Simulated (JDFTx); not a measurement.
**Geometry relaxation of CoCl$_{2}$ (part 1 of 3)**

CoCl$_{2}$ (3 atoms in the cell), computed with Kohn-Sham DFT of a periodic cell, PBEsol, PseudoDojo-SR-PBEsol-0.4.1-standard (JDFTx 1.7.0 (patched build)).

The structure derives from an entry of the Crystallography Open Database. The run did not end well.

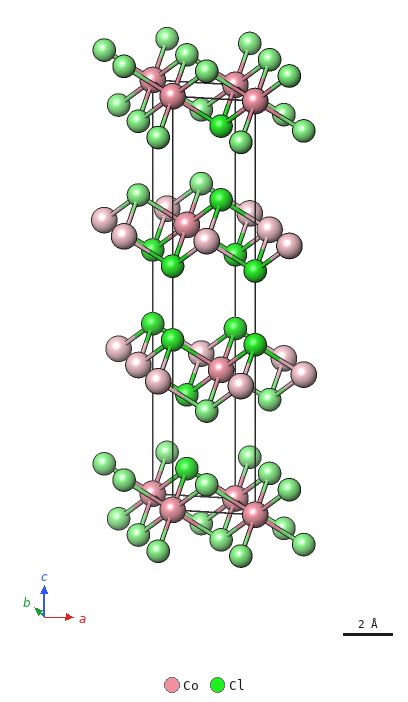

Fig. 1: The starting structure (ball-and-stick view of the cell 3 times as large as that of the calculation, set on its symmetry axes, seen slightly off an axis; neighbours outside the cell are drawn fainter). Near neighbours in the crystal (not all of them lie inside the picture): Co has 6 Cl at 2.45 Å; Cl has 3 Co at 2.45 Å.

## The input
```
lattice \
    3.3570984604    -3.3570984604     0.0000000000 \
    1.9382216998     1.9382216998    -3.8764433996 \
   10.9345852657    10.9345852657    10.9345852657
coords-type Cartesian
ion Co     0.0000000000     0.0000000000     0.0000000000 1
ion Cl     0.0000000000     0.0000000000    13.4779697996 1
ion Cl     0.0000000000     0.0000000000    19.3257859976 1

ion-species pseudo/Co.upf
ion-species pseudo/Cl.upf
elec-cutoff 48 384
elec-ex-corr gga-PBEsol
kpoint-folding 4 4 4
elec-smearing Fermi 0.0018374661
elec-n-bands 23
spintype z-spin
initial-magnetic-moments Co 2
elec-initial-magnetization 2 no
electronic-SCF nIterations 100 energyDiffThreshold 1e-09
electronic-minimize nIterations 30 energyDiffThreshold 1e-7
forces-output-coords Cartesian
lattice-minimize nIterations 40 energyDiffThreshold 1e-6

dump-name run.$VAR
dump End Ecomponents EigStats BandEigs Kpoints Forces Stress ElecDensity Dtot
```

Machine: 2 threads of Intel Xeon @ 2.50GHz (Skylake/Cascade Lake), 32 GiB of memory available, shared host.

Launched with:
```bash
jdftx -c 2 -i CoCl2.in -o CoCl2.out
```

## The program's output
```
*************** JDFTx 1.7.0 (patched build) ***************

Input parsed successfully to the following command list (including defaults):
[... the input with its defaults ...]

---------- Setting up symmetries ----------

Non-trivial transmission matrix:
[   1   0   0  ]
[  -1   1   0  ]
[   0  -1   1  ]
with reduced lattice vectors:
[      6.714197     -3.357098      0.000000  ]
[      0.000000      5.814665     -3.876443  ]
[      0.000000      0.000000     10.934585  ]

Found 12 point-group symmetries of the bravais lattice
Found 12 space-group symmetries with basis
Applied RMS atom displacement 2.35707e-11 bohrs to make symmetries exact.

---------- Initializing the Grid ----------
R =
[       3.3571      -3.3571            0  ]
[      1.93822      1.93822     -3.87644  ]
[      10.9346      10.9346      10.9346  ]
unit cell volume = 426.895
G =
[   0.935806   0.540288   0.191539  ]
[  -0.935806   0.540288   0.191539  ]
[ 1.70912e-17   -1.08058   0.191539  ]
Minimum fftbox size, Smin = [  104  104  104  ]
Chosen fftbox size, S = [  108  108  108  ]

---------- Initializing tighter grid for wavefunction operations ----------
R =
[       3.3571      -3.3571            0  ]
[      1.93822      1.93822     -3.87644  ]
[      10.9346      10.9346      10.9346  ]
unit cell volume = 426.895
G =
[   0.935806   0.540288   0.191539  ]
[  -0.935806   0.540288   0.191539  ]
[ 1.70912e-17   -1.08058   0.191539  ]
Minimum fftbox size, Smin = [  76  76  76  ]
Chosen fftbox size, S = [  80  80  80  ]

---------- Exchange Correlation functional ----------
Initalized PBEsol GGA exchange.
Initalized PBEsol GGA correlation.

---------- Setting up pseudopotentials ----------
Width of ionic core gaussian charges (only for fluid interactions / plotting) set to 0

Reading pseudopotential file 'pseudo/Co.upf':
  'Co' pseudopotential, 'PBESOL' functional
  Generated using ONCVPSP code by D. R. Hamann
  17 valence electrons, 4 orbitals, 6 projectors, 1001 radial grid points, with lMax = 2
    3S    l: 0   occupation:  2.0   eigenvalue: -3.753490
    3P    l: 1   occupation:  6.0   eigenvalue: -2.407467
    3D    l: 2   occupation:  7.0   eigenvalue: -0.302441
    4S    l: 0   occupation:  2.0   eigenvalue: -0.201732
  Core radius for overlap checks: 1.60 bohrs.

Reading pseudopotential file 'pseudo/Cl.upf':
  'Cl' pseudopotential, 'PBESOL' functional
  Generated using ONCVPSP code by D. R. Hamann
  7 valence electrons, 2 orbitals, 6 projectors, 1001 radial grid points, with lMax = 2
    3S    l: 0   occupation:  2.0   eigenvalue: -0.757712
    3P    l: 1   occupation:  5.0   eigenvalue: -0.314633
  Core radius for overlap checks: 1.71 bohrs.

Initialized 2 species with 3 total atoms.

Folded 1 k-points by 4x4x4 to 64 k-points.

---------- Setting up k-points, bands, fillings ----------
Reduced to 13 k-points under symmetry.
Computing the number of bands and number of electrons
Calculating initial fillings.
nElectrons:  31.000000   nBands: 23   nStates: 26

----- Setting up reduced wavefunction bases (one per k-point) -----
average nbasis = 6782.234 , ideal nbasis = 6780.738

---------- Setting up ewald sum ----------
Optimum gaussian width for ewald sums = 2.707373 bohr.
Real space sum over 2197 unit cells with max indices [  6  6  6  ]
Reciprocal space sum over 4913 terms with max indices [  8  8  8  ]

---------- Allocating electronic variables ----------
Initializing wave functions:  linear combination of atomic orbitals
Note: number of bands (23) exceeds available atomic orbitals (18)
Co (M=2) pseudo-atom majority spin occupations:   s ( 1 0.5 )  p ( 3 )  d ( 5 )
Co (M=2) pseudo-atom minority spin occupations:   s ( 1 0 )  p ( 3 )  d ( 3.5 )
Cl pseudo-atom occupations:   s ( 2 )  p ( 5 )
	FillingsUpdate:  mu: +0.859127261  nElectrons: 31.000000  magneticMoment: [ Abs: 0.16181  Tot: -0.03270 ]
LCAOMinimize: Iter:   0  F: -166.1678827023537508  |grad|_K:  2.429e-02  alpha:  1.000e+00
	FillingsUpdate:  mu: +0.845564360  nElectrons: 31.000000  magneticMoment: [ Abs: 0.18727  Tot: +0.11620 ]
LCAOMinimize: Iter:   1  F: -167.5973315036204667  |grad|_K:  2.399e-02  alpha:  1.582e-01  linmin: -3.555e-02  cgtest:  7.591e-01
LCAOMinimize: 	Predicted alpha/alphaT>3.000000, increasing alphaT to 4.747120e-01.
[... 53 lines of inner loops ...]
LCAOMinimize: Iter:  21  F: -172.4112149047362834  |grad|_K:  4.975e-06  alpha:  6.816e-01  linmin:  1.760e-04  cgtest: -2.836e-03
	FillingsUpdate:  mu: +0.220992711  nElectrons: 31.000000  magneticMoment: [ Abs: 3.00801  Tot: +2.99980 ]
LCAOMinimize: Iter:  22  F: -172.4112149685557256  |grad|_K:  2.317e-06  alpha:  3.755e-01  linmin: -5.196e-05  cgtest:  1.528e-02
LCAOMinimize: Converged (|Delta F|<1.000000e-06 for 2 iters).

--------- Lattice Minimization ---------

-------- Electronic minimization -----------
Will mix electronic density at each iteration.
	FillingsUpdate:  mu: +0.220992711  nElectrons: 31.000000  magneticMoment: [ Abs: 3.00801  Tot: +2.99980 ]
	FillingsUpdate:  mu: +0.215622425  nElectrons: 31.000000  magneticMoment: [ Abs: 3.00801  Tot: +2.99980 ]
SCF: Cycle:  0   F: -172.457783304105675   dF: -4.657e-02   |Residual|: 2.094e-01   |deigs|: 1.285e-01
	FillingsUpdate:  mu: +0.186432239  nElectrons: 31.000000  magneticMoment: [ Abs: 3.02138  Tot: +2.99938 ]
SCF: Cycle:  1   F: -172.500249629264800   dF: -4.247e-02   |Residual|: 6.217e-02   |deigs|: 2.871e-02
	FillingsUpdate:  mu: +0.202810014  nElectrons: 31.000000  magneticMoment: [ Abs: 3.00390  Tot: +2.99522 ]
SCF: Cycle:  2   F: -172.515936797470459   dF: -1.569e-02   |Residual|: 5.476e-02   |deigs|: 1.098e-02
	FillingsUpdate:  mu: +0.197411526  nElectrons: 31.000000  magneticMoment: [ Abs: 3.01826  Tot: +2.99643 ]
SCF: Cycle:  3   F: -172.517612351811437   dF: -1.676e-03   |Residual|: 1.991e-02   |deigs|: 4.764e-03
	FillingsUpdate:  mu: +0.197952097  nElectrons: 31.000000  magneticMoment: [ Abs: 3.02924  Tot: +2.99840 ]
SCF: Cycle:  4   F: -172.517710400614732   dF: -9.805e-05   |Residual|: 2.312e-02   |deigs|: 9.422e-04
	FillingsUpdate:  mu: +0.198199324  nElectrons: 31.000000  magneticMoment: [ Abs: 3.02757  Tot: +2.99848 ]
SCF: Cycle:  5   F: -172.517745699525534   dF: -3.530e-05   |Residual|: 2.282e-02   |deigs|: 2.222e-04
	FillingsUpdate:  mu: +0.198728307  nElectrons: 31.000000  magneticMoment: [ Abs: 3.02772  Tot: +2.99863 ]
SCF: Cycle:  6   F: -172.517780520416125   dF: -3.482e-05   |Residual|: 1.717e-02   |deigs|: 4.010e-04
	FillingsUpdate:  mu: +0.199322549  nElectrons: 31.000000  magneticMoment: [ Abs: 3.02981  Tot: +2.99953 ]
SCF: Cycle:  7   F: -172.517848425520668   dF: -6.791e-05   |Residual|: 6.552e-03   |deigs|: 7.227e-04
	FillingsUpdate:  mu: +0.200146426  nElectrons: 31.000000  magneticMoment: [ Abs: 3.02574  Tot: +3.00001 ]
SCF: Cycle:  8   F: -172.517877757611075   dF: -2.933e-05   |Residual|: 1.626e-03   |deigs|: 6.657e-04
	FillingsUpdate:  mu: +0.200401134  nElectrons: 31.000000  magneticMoment: [ Abs: 3.02588  Tot: +3.00002 ]
SCF: Cycle:  9   F: -172.517880399315004   dF: -2.642e-06   |Residual|: 2.484e-03   |deigs|: 2.018e-04
	FillingsUpdate:  mu: +0.200408087  nElectrons: 31.000000  magneticMoment: [ Abs: 3.02601  Tot: +3.00003 ]
SCF: Cycle: 10   F: -172.517881427699166   dF: -1.028e-06   |Residual|: 1.798e-03   |deigs|: 8.458e-05
	FillingsUpdate:  mu: +0.200488262  nElectrons: 31.000000  magneticMoment: [ Abs: 3.02549  Tot: +3.00003 ]
SCF: Cycle: 11   F: -172.517882134105037   dF: -7.064e-07   |Residual|: 6.414e-04   |deigs|: 1.424e-04
	FillingsUpdate:  mu: +0.200580756  nElectrons: 31.000000  magneticMoment: [ Abs: 3.02560  Tot: +3.00001 ]
SCF: Cycle: 12   F: -172.517882415041640   dF: -2.809e-07   |Residual|: 3.511e-04   |deigs|: 7.914e-05
	FillingsUpdate:  mu: +0.200577721  nElectrons: 31.000000  magneticMoment: [ Abs: 3.02553  Tot: +2.99999 ]
SCF: Cycle: 13   F: -172.517882471633953   dF: -5.659e-08   |Residual|: 1.854e-04   |deigs|: 2.882e-05
	FillingsUpdate:  mu: +0.200600264  nElectrons: 31.000000  magneticMoment: [ Abs: 3.02551  Tot: +2.99998 ]
SCF: Cycle: 14   F: -172.517882497009907   dF: -2.538e-08   |Residual|: 6.907e-05   |deigs|: 2.271e-05
	FillingsUpdate:  mu: +0.200605782  nElectrons: 31.000000  magneticMoment: [ Abs: 3.02549  Tot: +2.99998 ]
SCF: Cycle: 15   F: -172.517882504481349   dF: -7.471e-09   |Residual|: 2.083e-05   |deigs|: 1.478e-05
	FillingsUpdate:  mu: +0.200604883  nElectrons: 31.000000  magneticMoment: [ Abs: 3.02550  Tot: +2.99998 ]
SCF: Cycle: 16   F: -172.517882507294729   dF: -2.813e-09   |Residual|: 1.427e-05   |deigs|: 1.368e-05
	FillingsUpdate:  mu: +0.200604516  nElectrons: 31.000000  magneticMoment: [ Abs: 3.02550  Tot: +2.99998 ]
SCF: Cycle: 17   F: -172.517882508399140   dF: -1.104e-09   |Residual|: 7.243e-06   |deigs|: 1.830e-05
	FillingsUpdate:  mu: +0.200604265  nElectrons: 31.000000  magneticMoment: [ Abs: 3.02550  Tot: +2.99998 ]
SCF: Cycle: 18   F: -172.517882508851329   dF: -4.522e-10   |Residual|: 7.142e-06   |deigs|: 7.004e-06
	FillingsUpdate:  mu: +0.200604325  nElectrons: 31.000000  magneticMoment: [ Abs: 3.02551  Tot: +2.99998 ]
SCF: Cycle: 19   F: -172.517882509043147   dF: -1.918e-10   |Residual|: 1.511e-06   |deigs|: 1.333e-05
SCF: Converged (|Delta E|<1.000000e-09 for 2 iters).

Setting wave functions to eigenvectors of Hamiltonian
# Lattice vectors:
R =
[       3.3571      -3.3571            0  ]
[      1.93822      1.93822     -3.87644  ]
[      10.9346      10.9346      10.9346  ]
unit cell volume = 426.895

# Strain tensor in Cartesian coordinates:
[            0            0            0  ]
[            0            0            0  ]
[            0            0            0  ]

# Stress tensor in Cartesian coordinates [Eh/a0^3]:
[  0.000180735            0            0  ]
[            0  0.000180735            0  ]
[            0            0  1.73402e-05  ]

# Ionic positions in cartesian coordinates:
ion Co  -0.000000000000000  -0.000000000000000   0.000000000033334 1
ion Cl   0.000000000000000   0.000000000000000  13.477969799583331 1
ion Cl  -0.000000000000000  -0.000000000000000  19.325785997583335 1

# Forces in Cartesian coordinates:
force Co  -0.000000000000000  -0.000000000000000   0.000000000000000 1
force Cl   0.000000000000002  -0.000000000000001  -0.016016364870323 1
force Cl  -0.000000000000000   0.000000000000002   0.016016364870322 1

# Energy components:
   Eewald =      -82.7461511373455494
       EH =       77.0971557309214433
     Eloc =     -207.6756432187910093
      Enl =      -14.7796759154073367
      Exc =      -36.6655740391858629
 Exc_core =       13.0795504803618208
       KE =       79.1740256297968159
-------------------------------------
     Etot =     -172.5163124696496766
       TS =        0.0015700393934750
-------------------------------------
        F =     -172.5178825090431474

LatticeMinimize: Iter:   0  F: -172.517882509043147  |grad|_K:  2.691e-02

#--- Lowdin population analysis ---
# oxidation-state Co +0.956
# magnetic-moments Co +2.492
# oxidation-state Cl -0.389 -0.389
# magnetic-moments Cl +0.260 +0.260

-------- Electronic minimization -----------
Will mix electronic density at each iteration.
	FillingsUpdate:  mu: +0.200604325  nElectrons: 31.000000  magneticMoment: [ Abs: 3.01688  Tot: +2.99143 ]
	FillingsUpdate:  mu: +0.202810981  nElectrons: 31.000000  magneticMoment: [ Abs: 3.02518  Tot: +2.99998 ]
SCF: Cycle:  0   F: -172.518555740729340   dF: -2.780e-05   |Residual|: 3.104e-03   |deigs|: 4.437e-05
	FillingsUpdate:  mu: +0.201636051  nElectrons: 31.000000  magneticMoment: [ Abs: 3.02533  Tot: +2.99998 ]
SCF: Cycle:  1   F: -172.518567630438156   dF: -1.189e-05   |Residual|: 3.102e-03   |deigs|: 8.515e-04
	FillingsUpdate:  mu: +0.201916766  nElectrons: 31.000000  magneticMoment: [ Abs: 3.02464  Tot: +2.99998 ]
SCF: Cycle:  2   F: -172.518571204982010   dF: -3.575e-06   |Residual|: 2.275e-03   |deigs|: 2.307e-04
	FillingsUpdate:  mu: +0.201951517  nElectrons: 31.000000  magneticMoment: [ Abs: 3.02460  Tot: +2.99998 ]
SCF: Cycle:  3   F: -172.518571640339900   dF: -4.354e-07   |Residual|: 2.137e-03   |deigs|: 4.153e-05
	FillingsUpdate:  mu: +0.201905707  nElectrons: 31.000000  magneticMoment: [ Abs: 3.02480  Tot: +2.99998 ]
SCF: Cycle:  4   F: -172.518571739587145   dF: -9.925e-08   |Residual|: 1.574e-03   |deigs|: 4.122e-05
	FillingsUpdate:  mu: +0.201953716  nElectrons: 31.000000  magneticMoment: [ Abs: 3.02474  Tot: +2.99998 ]
SCF: Cycle:  5   F: -172.518571989915046   dF: -2.503e-07   |Residual|: 4.605e-04   |deigs|: 5.336e-05
	FillingsUpdate:  mu: +0.201988371  nElectrons: 31.000000  magneticMoment: [ Abs: 3.02465  Tot: +2.99998 ]
SCF: Cycle:  6   F: -172.518572042860825   dF: -5.295e-08   |Residual|: 1.471e-04   |deigs|: 2.867e-05
	FillingsUpdate:  mu: +0.201970088  nElectrons: 31.000000  magneticMoment: [ Abs: 3.02479  Tot: +2.99998 ]
SCF: Cycle:  7   F: -172.518572058785168   dF: -1.592e-08   |Residual|: 8.027e-05   |deigs|: 1.357e-05
	FillingsUpdate:  mu: +0.201964601  nElectrons: 31.000000  magneticMoment: [ Abs: 3.02482  Tot: +2.99998 ]
SCF: Cycle:  8   F: -172.518572061727809   dF: -2.943e-09   |Residual|: 8.176e-05   |deigs|: 4.461e-06
	FillingsUpdate:  mu: +0.201963816  nElectrons: 31.000000  magneticMoment: [ Abs: 3.02483  Tot: +2.99998 ]
SCF: Cycle:  9   F: -172.518572062993741   dF: -1.266e-09   |Residual|: 3.893e-05   |deigs|: 3.482e-06
	FillingsUpdate:  mu: +0.201961193  nElectrons: 31.000000  magneticMoment: [ Abs: 3.02487  Tot: +2.99998 ]
SCF: Cycle: 10   F: -172.518572063405458   dF: -4.117e-10   |Residual|: 3.218e-05   |deigs|: 3.764e-06
	FillingsUpdate:  mu: +0.201961860  nElectrons: 31.000000  magneticMoment: [ Abs: 3.02486  Tot: +2.99998 ]
SCF: Cycle: 11   F: -172.518572063614613   dF: -2.092e-10   |Residual|: 9.183e-06   |deigs|: 1.626e-06
SCF: Converged (|Delta E|<1.000000e-09 for 2 iters).

Setting wave functions to eigenvectors of Hamiltonian
LatticeMinimize: 	Wolfe criterion not satisfied: alpha: 1  (E-E0)/|gdotd0|: -0.952411  gdotd/gdotd0: 0.903808 (taking cubic step)
```

The PBEsol cell relaxation behind this (3 atoms in its input) was stopped at its time limit after 59 min of wall time on 2 threads of Intel Xeon Platinum 8259CL (Skylake/Cascade Lake). The machine was shared with other jobs.
